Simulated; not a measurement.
# ZrB: fixed spin moment, part 3 of 4

Aim: map the energy of ZrB against its total spin moment, held by a constraint, beside free and non-magnetic runs and runs in a field. Methods of the runs shown: PAW.

DFT r²SCAN; a database cell (COD). The steps go on from the part before.

### Step 10. Total moment held at 1 μB, PAW

input.yaml

```yaml
crystal:
  lattice:
    - [0.0, 2.325, 2.325]
    - [2.325, 0.0, 2.325]
    - [2.325, 2.325, 0.0]
  atoms:
    - { symbol: Zr, position: [0.0, 0.0, 0.0], spin: 1.0 }
    - { symbol: B, position: [0.5, 0.5, 0.5] }
magnetization:
  spin_polarized: true
  initial_magnetization: 1.0
  spin_locking: { lock_magnetization: hard }
kpoints:
  mp_grid: { grid: [12, 12, 12] }
scf:
  occupations: { method: fermi_dirac, width: 0.05 }
  lower_state_search: "off"
hamiltonian:
  xc: r2scan
  pseudopotentials: { kind: paw }
output:
  forces: true
  stress: true
  eigenvalues: true
```

The run is started by

```bash
$ dft run input.yaml --threads 1 --pin off --max-ram 3072MiB --backend cpu --events-out ev --progress --plain --runs-dir out
```

The log of the run:

```text
Warning: This run holds its total moment fixed (magnetization.spin_locking.lock_magnetization: hard) and mixes its density by anderson or broyden (scf.mixing.algorithm, typed or taken by auto). Slabs with a fixed moment have converged under broyden above another state at the same moment, at the default mixing steps and at smaller ones, and under scf.lower_state_search: standard, light or off a state that such a mixer converges on is not tested for a lower one by that SCF's own steps. That does not show the result to be wrong. Run the deck again under scf.mixing.algorithm: msr1 (scf.max_iter of 400 or more; without the keys that msr1 refuses, which its refusal names) and compare the two as scf.mixing.restart in the input reference says. Such a run need not converge: where no other run does, the state stands unchecked
Warning: output.stress: scf.convergence.dr2_threshold = 1e-7 eV (the SCF's general default) is looser than the 2e-10 eV advised for a printed stress (1e-10 eV for each atom of the cell: 2). What an SCF threshold leaves in a stress goes as its square root, and in the free energy as the threshold itself, and one threshold admits the most on a small cell: of the crystals measured, under no hybrid functional and no lock of the moments, on runs that ended without the residual-converged pass, on stresses that held no estimate of that error, the worst erred by over 100 MPa in a component at 1e-7 eV an atom and by under 5 at 1e-10. Set scf.convergence.dr2_threshold to 2e-10 eV or tighter. The threshold is an SCF's pass mark: one that does not reach it within its budget of iterations ends unconverged, or closes short of it on a stop that the run arms, and scf.convergence.dr2_threshold's page says what that costs each kind of run
Engine: dft
Pseudopotentials: kind: paw
Pseudopotential: Zr, paw, valence charge 12, recommended cutoff 500 eV (meta_gga)
Pseudopotential: B, paw, valence charge 3, recommended cutoff 500 eV (meta_gga)
Functional definition: r2SCAN
  parameter k0 = 0.174
  parameter k1 = 0.065
  parameter a1 = 4.9479
  exchange = r2scan_x(k0 = k0, k1 = k1, a1 = a1)
  correlation = r2scan_c
Crystal: 2 atoms, lattice volume = 25.136 Å³
Basis set: ecut = 500 eV, 609 PW (Γ), exchange–correlation on 96×96×96 points (64 copies of the dense FFT grid, shifted against one another)
Bands: 12, of which v1, the nominal top of the filled ones, is band 8 counted from 1 (7 counted from 0)
Symmetry: 48 space group operations
Space group: Fm-3m (ITA 225), of the structure as read, at distance tolerance 2.9e-5 Å
Magnetic group: BNS 225.116 (UNI 1618), of the structure as read, at distance tolerance 2.9e-5 Å
k-points: 72 of 1728
Non-local potential: Zr, projectors of the file, l = 0: 3, l = 1: 2, l = 2: 2, l = 3: 2
Non-local potential: B, projectors of the file, l = 0: 2, l = 1: 2, l = 2: 1
PAW form: soft (Blöchl's): semilocal exchange-correlation on the pseudo side does not see the compensation charge
PAW frozen core: Zr, regenerated for the run's functional (the file was generated under x = pbe(κ = 0.804, μ = 0.2195149727645171), c = pbe(β = 0.06672455060314922))
PAW frozen core: B, regenerated for the run's functional (the file was generated under x = pbe(κ = 0.804, μ = 0.2195149727645171), c = pbe(β = 0.06672455060314922))
PAW one-centre angular grid: Zr, 590 points (default); XC on 160 Gauss nodes
PAW one-centre angular grid: B, 302 points (default); XC on 160 Gauss nodes
Initial density: superposition of atomic densities (chi_scale 0.1, normalization cell)
Starting moments: Σ|m| = 1 μB on 1 of 2 sites
Initial wavefunctions: pseudopotential atomic-orbital guess
Functional: x = r2scan, c = r2scan; τ floored in thin density (d = 2e-4 eV/Å³)
SCF iter   1: F=—  HF=-4351.904164 eV  |F-HF|=—  |Δ(HF+E_count)|=         —  Δρ=6.44e-2 (↑6.44e-2 ↓2.55e-2)  dr2=2.20e0  dr2_τ=6.48e-2  dr2_m=2.22e-1  M=1.000 μB ∫|m|=1.000 μB  β_m=1.20  ethr=3.10e-3  ⟨swp⟩=5.6  Hψ=8910  notcnv=0
preconditioner: auto → none  [metal: Δε(μ)=0.012 eV  Ē_g=8.873 eV  σ=0.050 eV  W_gap=0.06  n_scr=8 (ndim 8)  ℏωp=19.6 eV  f_vac=0.000  D(μ)=1.67/eV (n_scr^D=14)  sad-step TF]
SCF iter   2: F=—  HF=-4351.884949 eV  |F-HF|=—  |Δ(HF+E_count)|=   1.92e-2  Δρ=2.88e-2 (↑2.88e-2 ↓2.46e-2)  dr2=1.07e0  dr2_τ=3.40e-3  dr2_m=3.43e-3  M=1.000 μB ∫|m|=1.000 μB  β_m=1.20  ethr=3.10e-3  ⟨swp⟩=2.2  Hψ=3840  notcnv=0  defer=23  κ⁻¹=1.0e0(r=1)
SCF iter   3: F=—  HF=-4351.610814 eV  |F-HF|=—  |Δ(HF+E_count)|=   2.74e-1  Δρ=7.30e-3 (↑6.82e-3 ↓7.30e-3)  dr2=3.64e-2  dr2_τ=3.56e-3  dr2_m=1.17e-3  M=1.000 μB ∫|m|=1.010 μB  β_m=1.20  ethr=3.10e-3  ⟨swp⟩=2.4  Hψ=3093  notcnv=0  defer=23  κ⁻¹=2.1e-1(r=2)
SCF iter   4: F=—  HF=-4351.620072 eV  |F-HF|=—  |Δ(HF+E_count)|=   9.26e-3  Δρ=4.16e-3 (↑4.16e-3 ↓4.09e-3)  dr2=5.72e-3  dr2_τ=2.30e-4  dr2_m=5.07e-4  M=1.000 μB ∫|m|=1.010 μB  β_m=1.20  ethr=2.42e-4  ⟨swp⟩=2.4  Hψ=3394  notcnv=0  defer=24  κ⁻¹=5.7e-3(r=3)
SCF iter   5: F=—  HF=-4351.626314 eV  |F-HF|=—  |Δ(HF+E_count)|=   6.24e-3  Δρ=2.37e-3 (↑2.33e-3 ↓2.37e-3)  dr2=2.15e-3  dr2_τ=5.35e-5  dr2_m=1.32e-5  M=1.000 μB ∫|m|=1.005 μB  β_m=1.20  ethr=3.81e-5  ⟨swp⟩=2.0  Hψ=2854  notcnv=0  defer=24  κ⁻¹=9.4e-4(r=4)
SCF iter   6: F=—  HF=-4351.628509 eV  |F-HF|=—  |Δ(HF+E_count)|=   2.20e-3  Δρ=6.79e-4 (↑6.76e-4 ↓6.79e-4)  dr2=1.20e-4  dr2_τ=6.63e-6  dr2_m=4.52e-5  M=1.000 μB ∫|m|=1.002 μB  β_m=1.20  ethr=1.43e-5  ⟨swp⟩=2.0  Hψ=2966  notcnv=0  defer=24  κ⁻¹=9.5e-5(r=5)
SCF iter   7: F=—  HF=-4351.628831 eV  |F-HF|=—  |Δ(HF+E_count)|=   3.22e-4  Δρ=1.83e-4 (↑1.83e-4 ↓1.53e-4)  dr2=8.79e-6  dr2_τ=2.64e-7  dr2_m=1.05e-6  M=1.000 μB ∫|m|=1.003 μB  β_m=1.20  ethr=8.02e-7  ⟨swp⟩=2.5  Hψ=2935  notcnv=0  defer=24  κ⁻¹=1.3e-5(r=6)
SCF iter   8: F=—  HF=-4351.628845 eV  |F-HF|=—  |Δ(HF+E_count)|=   1.32e-5  Δρ=9.13e-5 (↑9.13e-5 ↓6.85e-5)  dr2=2.12e-6  dr2_τ=1.16e-7  dr2_m=5.59e-8  M=1.000 μB ∫|m|=1.003 μB  β_m=1.20  ethr=5.86e-8  ⟨swp⟩=2.5  Hψ=2794  notcnv=0  defer=23  κ⁻¹=1.6e-6(r=7)
SCF iter   9: F=—  HF=-4351.628845 eV  |F-HF|=—  |Δ(HF+E_count)|=   4.43e-7  Δρ=3.22e-5 (↑2.69e-5 ↓3.22e-5)  dr2=2.00e-7  dr2_τ=1.81e-8  dr2_m=6.10e-8  M=1.000 μB ∫|m|=1.003 μB  β_m=1.20  ethr=1.42e-8  ⟨swp⟩=2.0  Hψ=2653  notcnv=0  defer=23  κ⁻¹=1.8e-7(r=8)
iter 10 did not close the SCF: its close was put off for a magnetic moment that had not settled (scf_convergence_deferred on its scf_iter line)
SCF iter  10: F=-4351.628846 eV  HF=-4351.628846 eV  |F-HF|=4.94e-8  |Δ(HF+E_count)|=   5.93e-7  Δρ=1.04e-5 (↑6.00e-6 ↓1.04e-5)  dr2=2.35e-8  dr2_τ=9.05e-10  dr2_m=6.36e-9  M=1.000 μB ∫|m|=1.003 μB  β_m=1.20  ethr=6.67e-10  ⟨swp⟩=6.2  Hψ=8345  notcnv=0  κ⁻¹=5.1e-8(r=8)
SCF iter  11: F=-4351.628846 eV  HF=-4351.628846 eV  |F-HF|=6.35e-10  |Δ(HF+E_count)|=   9.67e-8  Δρ=3.11e-6 (↑3.11e-6 ↓2.82e-6)  dr2=5.01e-9  dr2_τ=1.10e-10  dr2_m=3.71e-11  M=1.000 μB ∫|m|=1.003 μB  ethr=1.57e-10  ⟨swp⟩=2.1  Hψ=6053  notcnv=0
SCF 1 converged in 11 iterations: F = -4351.628846 eV  dr2 = 5.01e-9
this state was not tested for a lower state beside it, because the mixer in use, unlike msr1, does not test its closes by its own steps (another_mixer; see scf.mixing.algorithm and scf.lower_state_search)
SCF converged after 11 iterations
Magnetization: 1.0000 μB (8.0000 up, 7.0000 down)
Absolute magnetization: 1.0033 μB (∫|ρ↑−ρ↓|, with the PAW one-centre terms)
Spin contamination: 0.0056 ħ² per cell (⟨S²⟩ above its minimum at these occupations)
Per-site moments (μB) at R_I (Å): [(0.2090473844572139, 0.9590625000000002), (0.43049601682859745, 0.9590625000000002)]
Free energy (F): -4351.628846 eV
Harris-Foulkes:  -4351.628846 eV  (|F-HF|=6.35e-10)
Internal energy: -4351.619629 eV  (E = F + TS)
E sigma→0 (E₀):  -4351.624237 eV
Entropy (-TS):   -0.009217 eV (-4.609 meV/atom)
Fermi energy:    15.252717 (↑ 16.204151, ↓ 14.301283) eV
--- Per-component energies (eV) ---
  E_band       = -52.018877
  E_kinetic    = 388.946326
  E_local      = -559.706424  (includes V_loc(G=0)·N_el)
  E_nonlocal   = 91.925975
  E_hartree    = 176.498431
  E_xc         = -190.103355
  E_vxc        = -256.768993  (∫ρ·V_xc dr)
  E_paw        = -3051.370883  (= ΣΔE_a)
  E_vpaw       = -83.987846  (= ΣTr[D̂ρ^β])
  E_aug_tail   = 0.000009  (compensation charges beyond the density's cutoff)
  E_vtau       = 14.576274  (kinetic-family band-sum trace: ∫τ·v_τ [+ j·A + Jᵃ·Aᵃ] dr)
  E_ewald      = -1207.626524
  E_core_change = -0.183184  (= ΣΔE_core)
  E_smearing   = -0.009217  (= −TS)
  E_closure    = 0.000000  (closes the sum)
  Σ components = -4351.628846   (vs F -4351.628846, Δ=0.00e0)
--- Forces (eV/Å), atoms counted from 1 ---
  atom   1  Zr    -0.00000000    -0.00000000    -0.00000000
  atom   2  B      0.00000000    -0.00000000    -0.00000000
  max |Σ_I F_I| component: 5.92e-31 eV/Å
--- Stress (GPa, compression-positive) ---
       39.478427      -0.000000       0.000000
       -0.000000      39.478427       0.000000
        0.000000      -0.000000      39.478427
  P = ⅓ Tr σ = 39.4784 GPa (394.784 kbar)
--- Band table (eV; the first three rows and the last of 144) ---
  k-point 0 ↑: bands = ["-33.9737", "-11.0290", "-11.0290", "-11.0290", "5.2861", "16.5274", "16.5274", "16.5274", "18.0320", "18.0320", "18.0320", "18.0950"]
  k-point 1 ↑: bands = ["-33.9650", "-11.1037", "-11.0354", "-11.0354", "5.4855", "15.8290", "16.1896", "16.1896", "17.0526", "17.0526", "18.4398", "19.8072"]
  k-point 2 ↑: bands = ["-33.9411", "-11.3030", "-11.0528", "-11.0528", "6.0490", "14.6026", "15.0149", "15.0149", "17.4316", "17.4316", "18.9581", "21.7581"]
  k-point 71 ↓: bands = ["-33.5621", "-11.3672", "-11.3672", "-11.0983", "9.1001", "13.7360", "13.7360", "14.0245", "20.4418", "20.4418", "22.0519", "23.7090"]
```

Run time: 12 s. Hardware: 1 thread of Arm Neoverse N1, shared host; peak memory 0.38 GiB.

Read from it: total moment 1.00 μB; site moments Zr1 0.21, B2 0.43 μB; pressure 39.48 GPa; no gap.

### Step 11. Total moment held at 1.4 μB, PAW

Changes to input.yaml since step 10:

```diff
@@ -6,3 +6,3 @@
   atoms:
-    - { symbol: Zr, position: [0.0, 0.0, 0.0], spin: 1.0 }
+    - { symbol: Zr, position: [0.0, 0.0, 0.0], spin: 1.4 }
     - { symbol: B, position: [0.5, 0.5, 0.5] }
@@ -10,3 +10,3 @@
   spin_polarized: true
-  initial_magnetization: 1.0
+  initial_magnetization: 1.4
   spin_locking: { lock_magnetization: hard }
@@ -24 +24,5 @@
   eigenvalues: true
+  write_density: true
+  write_potential: true
+  elf: true
+  volumetric_format: npy
```

The run is started by

```bash
$ dft run input.yaml --threads 1 --pin off --max-ram 3072MiB --backend cpu --events-out ev --progress --plain --runs-dir out
```

The log of the run:

```text
Warning: This run holds its total moment fixed (magnetization.spin_locking.lock_magnetization: hard) and mixes its density by anderson or broyden (scf.mixing.algorithm, typed or taken by auto). Slabs with a fixed moment have converged under broyden above another state at the same moment, at the default mixing steps and at smaller ones, and under scf.lower_state_search: standard, light or off a state that such a mixer converges on is not tested for a lower one by that SCF's own steps. That does not show the result to be wrong. Run the deck again under scf.mixing.algorithm: msr1 (scf.max_iter of 400 or more; without the keys that msr1 refuses, which its refusal names) and compare the two as scf.mixing.restart in the input reference says. Such a run need not converge: where no other run does, the state stands unchecked
Warning: output.stress: scf.convergence.dr2_threshold = 1e-7 eV (the SCF's general default) is looser than the 2e-10 eV advised for a printed stress (1e-10 eV for each atom of the cell: 2). What an SCF threshold leaves in a stress goes as its square root, and in the free energy as the threshold itself, and one threshold admits the most on a small cell: of the crystals measured, under no hybrid functional and no lock of the moments, on runs that ended without the residual-converged pass, on stresses that held no estimate of that error, the worst erred by over 100 MPa in a component at 1e-7 eV an atom and by under 5 at 1e-10. Set scf.convergence.dr2_threshold to 2e-10 eV or tighter. The threshold is an SCF's pass mark: one that does not reach it within its budget of iterations ends unconverged, or closes short of it on a stop that the run arms, and scf.convergence.dr2_threshold's page says what that costs each kind of run
[... 10 set-up lines as earlier in the session ...]
Crystal: 2 atoms, lattice volume = 25.136 Å³
Basis set: ecut = 500 eV, 609 PW (Γ), exchange–correlation on 96×96×96 points (64 copies of the dense FFT grid, shifted against one another)
Bands: 13, of which v1, the nominal top of the filled ones, is band 8 counted from 1 (7 counted from 0)
[... 2 set-up lines as earlier in the session ...]
Magnetic group: BNS 225.116 (UNI 1618), of the structure as read, at distance tolerance 2.9e-5 Å
k-points: 72 of 1728
[... 8 set-up lines as earlier in the session ...]
Starting moments: Σ|m| = 1.4 μB on 1 of 2 sites
[... 2 set-up lines as earlier in the session ...]
SCF iter   1: F=—  HF=-4351.269127 eV  |F-HF|=—  |Δ(HF+E_count)|=         —  Δρ=7.46e-2 (↑7.46e-2 ↓2.99e-2)  dr2=2.16e0  dr2_τ=7.77e-2  dr2_m=4.22e-1  M=1.400 μB ∫|m|=1.400 μB  β_m=1.20  ethr=3.10e-3  ⟨swp⟩=5.6  Hψ=9622  notcnv=0
preconditioner: auto → none  [metal: Δε(μ)=0.017 eV  Ē_g=9.896 eV  σ=0.050 eV  W_gap=0.08  n_scr=8 (ndim 8)  ℏωp=19.6 eV  f_vac=0.000  D(μ)=1.82/eV (n_scr^D=14)  sad-step TF]
SCF iter   2: F=—  HF=-4351.423076 eV  |F-HF|=—  |Δ(HF+E_count)|=   1.54e-1  Δρ=2.96e-2 (↑2.96e-2 ↓2.47e-2)  dr2=1.11e0  dr2_τ=4.30e-3  dr2_m=5.35e-3  M=1.400 μB ∫|m|=1.400 μB  β_m=1.20  ethr=3.10e-3  ⟨swp⟩=2.6  Hψ=4266  notcnv=0  defer=106  κ⁻¹=1.0e0(r=1)
SCF iter   3: F=—  HF=-4351.145479 eV  |F-HF|=—  |Δ(HF+E_count)|=   2.78e-1  Δρ=7.68e-3 (↑7.33e-3 ↓7.68e-3)  dr2=4.61e-2  dr2_τ=4.50e-3  dr2_m=1.25e-3  M=1.400 μB ∫|m|=1.401 μB  β_m=1.20  ethr=3.10e-3  ⟨swp⟩=2.4  Hψ=3150  notcnv=0  defer=106  κ⁻¹=3.3e-1(r=2)
SCF iter   4: F=—  HF=-4351.152609 eV  |F-HF|=—  |Δ(HF+E_count)|=   7.13e-3  Δρ=4.23e-3 (↑4.23e-3 ↓4.07e-3)  dr2=5.78e-3  dr2_τ=2.72e-4  dr2_m=4.31e-4  M=1.400 μB ∫|m|=1.404 μB  β_m=1.20  ethr=3.07e-4  ⟨swp⟩=2.5  Hψ=3619  notcnv=0  defer=105  κ⁻¹=7.1e-3(r=3)
SCF iter   5: F=—  HF=-4351.157319 eV  |F-HF|=—  |Δ(HF+E_count)|=   4.71e-3  Δρ=2.47e-3 (↑2.47e-3 ↓2.41e-3)  dr2=2.25e-3  dr2_τ=7.29e-5  dr2_m=8.85e-6  M=1.400 μB ∫|m|=1.403 μB  β_m=1.20  ethr=3.85e-5  ⟨swp⟩=2.0  Hψ=3021  notcnv=0  defer=105  κ⁻¹=8.7e-4(r=4)
SCF iter   6: F=—  HF=-4351.159271 eV  |F-HF|=—  |Δ(HF+E_count)|=   1.95e-3  Δρ=7.07e-4 (↑6.65e-4 ↓7.07e-4)  dr2=1.46e-4  dr2_τ=7.75e-6  dr2_m=3.75e-5  M=1.400 μB ∫|m|=1.402 μB  β_m=1.20  ethr=1.50e-5  ⟨swp⟩=2.0  Hψ=3048  notcnv=0  defer=106  κ⁻¹=1.2e-4(r=5)
SCF iter   7: F=—  HF=-4351.159565 eV  |F-HF|=—  |Δ(HF+E_count)|=   2.94e-4  Δρ=1.67e-4 (↑1.67e-4 ↓1.54e-4)  dr2=8.90e-6  dr2_τ=2.34e-7  dr2_m=3.79e-7  M=1.400 μB ∫|m|=1.402 μB  β_m=1.20  ethr=9.73e-7  ⟨swp⟩=2.0  Hψ=2779  notcnv=0  defer=106  κ⁻¹=1.0e-5(r=6)
SCF iter   8: F=—  HF=-4351.159570 eV  |F-HF|=—  |Δ(HF+E_count)|=   5.21e-6  Δρ=1.01e-4 (↑1.01e-4 ↓8.01e-5)  dr2=2.85e-6  dr2_τ=1.36e-7  dr2_m=4.66e-8  M=1.400 μB ∫|m|=1.402 μB  β_m=1.20  ethr=5.93e-8  ⟨swp⟩=2.2  Hψ=2516  notcnv=0  defer=106  κ⁻¹=1.5e-6(r=7)
SCF iter   9: F=—  HF=-4351.159569 eV  |F-HF|=—  |Δ(HF+E_count)|=   7.60e-7  Δρ=2.82e-5 (↑2.10e-5 ↓2.82e-5)  dr2=2.03e-7  dr2_τ=1.18e-8  dr2_m=3.53e-8  M=1.400 μB ∫|m|=1.402 μB  β_m=1.20  ethr=1.90e-8  ⟨swp⟩=2.0  Hψ=2777  notcnv=0  defer=106  κ⁻¹=2.1e-7(r=8)
iter 10 did not close the SCF: its close was put off for a magnetic moment that had not settled (scf_convergence_deferred on its scf_iter line)
SCF iter  10: F=-4351.159569 eV  HF=-4351.159569 eV  |F-HF|=5.10e-8  |Δ(HF+E_count)|=   3.45e-7  Δρ=1.24e-5 (↑6.28e-6 ↓1.24e-5)  dr2=4.83e-8  dr2_τ=8.24e-10  dr2_m=6.18e-9  M=1.400 μB ∫|m|=1.402 μB  β_m=1.20  ethr=6.67e-10  ⟨swp⟩=12.1  Hψ=12925  notcnv=0  κ⁻¹=3.7e-8(r=8)
SCF iter  11: F=-4351.159569 eV  HF=-4351.159569 eV  |F-HF|=3.98e-9  |Δ(HF+E_count)|=   1.12e-7  Δρ=3.95e-6 (↑3.95e-6 ↓2.79e-6)  dr2=6.67e-9  dr2_τ=2.22e-10  dr2_m=2.47e-10  M=1.400 μB ∫|m|=1.402 μB  ethr=3.22e-10  ⟨swp⟩=6.5  Hψ=10482  notcnv=0
SCF 1 converged in 11 iterations: F = -4351.159569 eV  dr2 = 6.67e-9
this state was not tested for a lower state beside it, because the mixer in use, unlike msr1, does not test its closes by its own steps (another_mixer; see scf.mixing.algorithm and scf.lower_state_search)
SCF converged after 11 iterations
Magnetization: 1.4000 μB (8.2000 up, 6.8000 down)
Absolute magnetization: 1.4019 μB (∫|ρ↑−ρ↓|, with the PAW one-centre terms)
Spin contamination: 0.0078 ħ² per cell (⟨S²⟩ above its minimum at these occupations)
Per-site moments (μB) at R_I (Å): [(0.2970850629934308, 0.9590625000000002), (0.583907118348711, 0.9590625000000002)]
Free energy (F): -4351.159569 eV
Harris-Foulkes:  -4351.159569 eV  (|F-HF|=3.98e-9)
Internal energy: -4351.147983 eV  (E = F + TS)
E sigma→0 (E₀):  -4351.153776 eV
Entropy (-TS):   -0.011587 eV (-5.793 meV/atom)
Fermi energy:    15.604742 (↑ 16.949427, ↓ 14.260056) eV
--- Per-component energies (eV) ---
  E_band       = -51.638829
  E_kinetic    = 389.628695
  E_local      = -559.801816  (includes V_loc(G=0)·N_el)
  E_nonlocal   = 91.985238
  E_hartree    = 176.481241
  E_xc         = -190.235237
  E_vxc        = -257.051109  (∫ρ·V_xc dr)
  E_paw        = -3051.396405  (= ΣΔE_a)
  E_vpaw       = -83.984505  (= ΣTr[D̂ρ^β])
  E_aug_tail   = 0.000009  (compensation charges beyond the density's cutoff)
  E_vtau       = 14.623453  (kinetic-family band-sum trace: ∫τ·v_τ [+ j·A + Jᵃ·Aᵃ] dr)
  E_ewald      = -1207.626524
  E_core_change = -0.183184  (= ΣΔE_core)
  E_smearing   = -0.011587  (= −TS)
  E_closure    = 0.000000  (closes the sum)
  Σ components = -4351.159569   (vs F -4351.159569, Δ=0.00e0)
--- Forces (eV/Å), atoms counted from 1 ---
  atom   1  Zr    -0.00000000     0.00000000     0.00000000
  atom   2  B      0.00000000     0.00000000     0.00000000
  max |Σ_I F_I| component: 1.77e-30 eV/Å
--- Stress (GPa, compression-positive) ---
       42.424011       0.000000       0.000000
        0.000000      42.424011       0.000000
        0.000000       0.000000      42.424011
  P = ⅓ Tr σ = 42.4240 GPa (424.240 kbar)
--- Band table (eV; the first three rows and the last of 144) ---
  k-point 0 ↑: bands = ["-34.0247", "-11.0870", "-11.0870", "-11.0870", "5.1408", "16.4121", "16.4121", "16.4121", "17.8534", "17.8534", "17.8534", "18.0136", "18.0136"]
  k-point 1 ↑: bands = ["-34.0159", "-11.1624", "-11.0935", "-11.0935", "5.3401", "15.7010", "16.0604", "16.0604", "16.9361", "16.9361", "18.2794", "19.6783", "19.6783"]
  k-point 2 ↑: bands = ["-33.9918", "-11.3633", "-11.1111", "-11.1111", "5.9035", "14.4690", "14.8819", "14.8819", "17.3214", "17.3214", "18.8159", "21.6287", "21.6287"]
  k-point 71 ↓: bands = ["-33.5081", "-11.3001", "-11.3001", "-11.0317", "9.3013", "13.8447", "13.8447", "14.2147", "20.5892", "20.5892", "22.1221", "23.8432", "25.5506"]
```

Wall time 16 s (1 thread of Arm Neoverse N1, shared host); peak memory 0.39 GiB.

Result: total moment 1.40 μB; site moments Zr1 0.30, B2 0.58 μB; pressure 42.42 GPa; no gap.

The fields are shown in the conventional cell of this run's space group, carried over from its grid by interpolation.

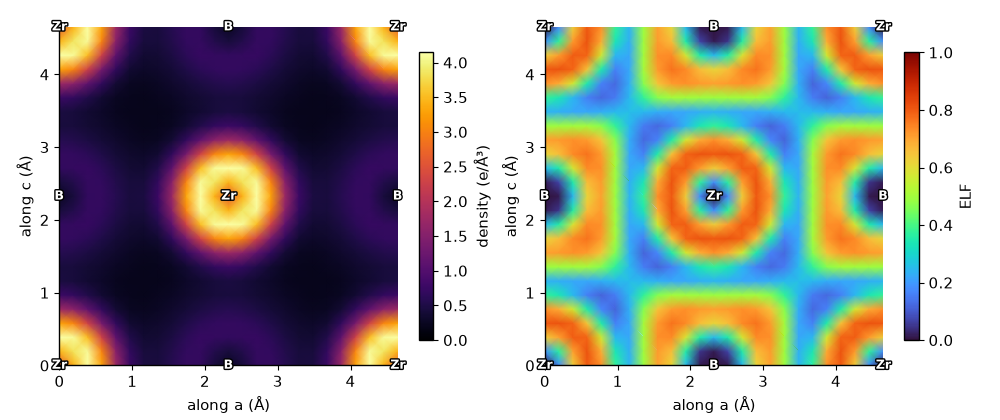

Density (left) and ELF (right) in a lattice plane of the grid's cell (edges 4.65 and 4.65 Å, at 0.000 of the third edge), which holds Zr and B. Only atoms in the plane are labelled. Both are smooth fields of the valence electrons: close to the nuclei they are not physical.

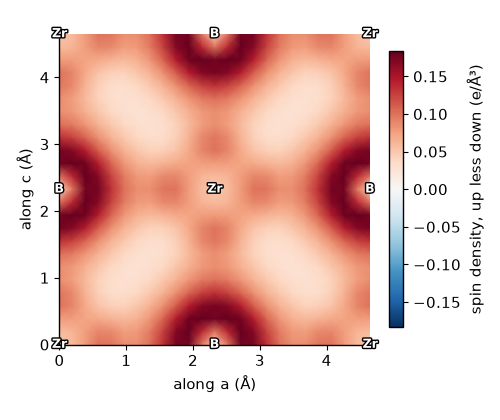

Spin density in a lattice plane of the grid's cell (edges 4.65 and 4.65 Å, at 0.000 of the third edge), which holds Zr and B.

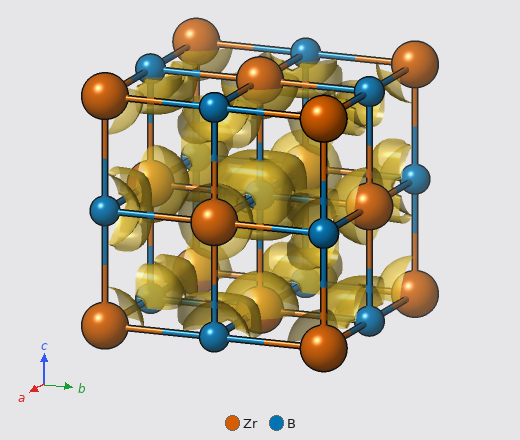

Surface of ELF = 0.72, drawn in one cell.

Maxima of ELF outside the ion cores: 0.78 beside B, off the lines to its neighbours, 0.8 Å from B.

(Part 3 of 4 ends here.)
